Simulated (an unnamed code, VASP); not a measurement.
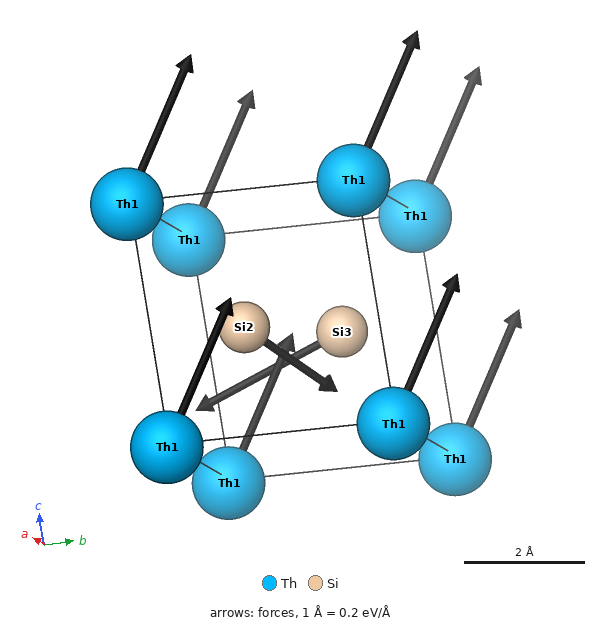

ThSi₂ (3 atoms) with its atoms moved off their places at random, by some hundredths of an ångström. The arrows are the forces from VASP (PBE potentials, release 64 Th, Si). The parent cell is a structure as deposited in the Crystallography Open Database.

```
Th Si
1.0
     3.98500    0.00000    0.00000
    -1.99250    3.45111    0.00000
     0.00000    0.00000    4.22000
Th Si
1 2
Direct
  0.99729 0.98693 0.98934
  0.67387 0.32991 0.49725
  0.34101 0.67108 0.49494
```

The same cell was run in three programs or potential sets. Alike in all runs: functional PBE; k mesh 8 × 8 × 6 on the run's cell of 3 atoms; occupations fermi-dirac, width 0.05 eV; no spin polarisation; no spin-orbit coupling. The table gives the size of the force on each atom, with the net force on the cell removed.

| program | force on Th1 (eV/Å) | force on Si2 (eV/Å) | force on Si3 (eV/Å) |
| --- | --- | --- | --- |
| VASP (PBE potentials, release 64 Th, Si) | 0.439 | 0.318 | 0.479 |
| unnamed code (unnamed-code PAW) | 0.438 | 0.318 | 0.481 |
| unnamed-code LAPW (all-electron) | ? | ? | ? |

**What does unnamed-code LAPW (all-electron) give?**

0.438 eV/Å on Th1, 0.318 eV/Å on Si2 and 0.480 eV/Å on Si3. The medians of the other rows are 0.439, 0.318, 0.480 eV/Å.

**How well do the programs agree?**

The force on Si3, the largest, spans 0.479 to 0.481 eV/Å. All rows lie within 0.002 eV/Å of the median force vectors. With one functional throughout, the spread comes from potentials, basis sets and numerical settings. Deviations count direction as well as size.

Wall times: PBE single point in the unnamed code (2 runs), 12 to 26 s each on 2 to 4 threads. They ran on Intel Xeon 6975P-C (Granite Rapids) or Intel Xeon Platinum 8488C (Sapphire Rapids). Each time covers all that its run computed. The hosts were shared, so the times are rough. The unnamed code was a development build.
